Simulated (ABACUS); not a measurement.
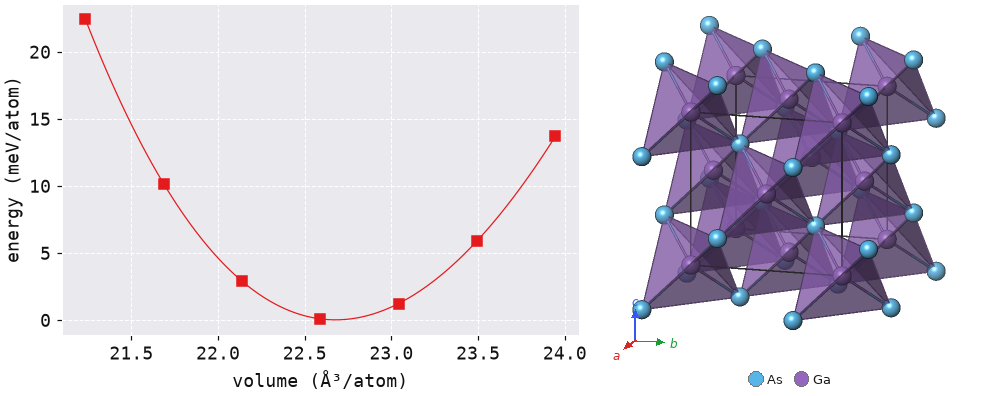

The figure shows the energy against volume for GaAs, space group F-43m (No. 216). The conventional cell is drawn beside the plot.

Starting cell:
```cif
data_structure
_symmetry_space_group_name_H-M 'P 1'
_symmetry_Int_Tables_number 1
_cell_length_a 3.9978
_cell_length_b 3.9978
_cell_length_c 3.9978
_cell_angle_alpha 60.000
_cell_angle_beta 60.000
_cell_angle_gamma 60.000
_cell_volume 45.18
loop_
_atom_site_label
_atom_site_type_symbol
_atom_site_fract_x
_atom_site_fract_y
_atom_site_fract_z
_atom_site_occupancy
As1 As 0.75000 0.75000 0.75000 1
Ga1 Ga 0.00000 0.00000 0.00000 1
```

Computed with ABACUS 3.10.1: DFT in plane waves or numerical atomic orbitals with pseudopotentials, no spin polarisation; energies at scaled volumes of the given cell, shape and fractions fixed, counted from the fit's minimum, third-order Birch-Murnaghan fit. Level: PBEsol.

- k mesh: 8×8×8
- occupations: Fermi–Dirac
- smearing width: 0.05 eV
- potentials: PseudoDojo NC SR 0.4.1 PBEsol standard
- wave cutoff: 1143 eV
- density cutoff: 4572 eV
- program settings: basis pw

This calculation gives: equilibrium volume 22.68 Å³/atom and bulk modulus 68.8 GPa.

Now As is replaced by P on all its sites, which gives GaP in the same structure. The second calculation uses wave cutoff 1102.061 eV. What happens?

The equilibrium volume falls from 22.68 to 20.12 Å³/atom (−11 %) and the bulk modulus rises from 68.8 to 84.7 GPa (+23 %).

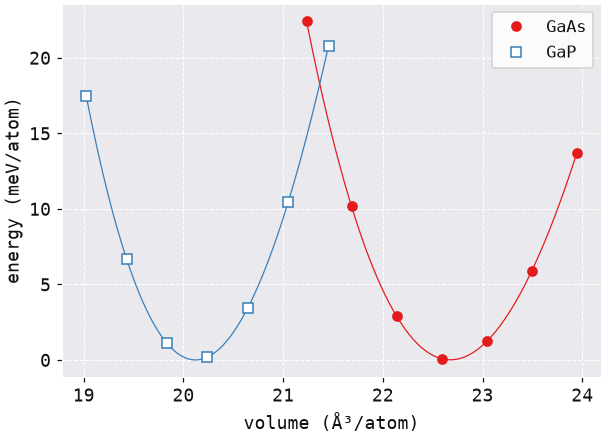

The two results together.

V0 and the bulk modulus come from third-order Birch–Murnaghan fits.

Cost: 16 timed runs behind this (PBEsol equation of state; inputs of 2 atoms) needed 4.5 to 96 s of wall time each (median 12 s), on 4 MPI ranks of Intel Xeon 6975P-C (Granite Rapids) or Intel Xeon Platinum 8259CL (Skylake/Cascade Lake). Launch command: `OMP_NUM_THREADS=1 mpirun -np 4 abacus > log`. The hosts were shared, so the times are rough.
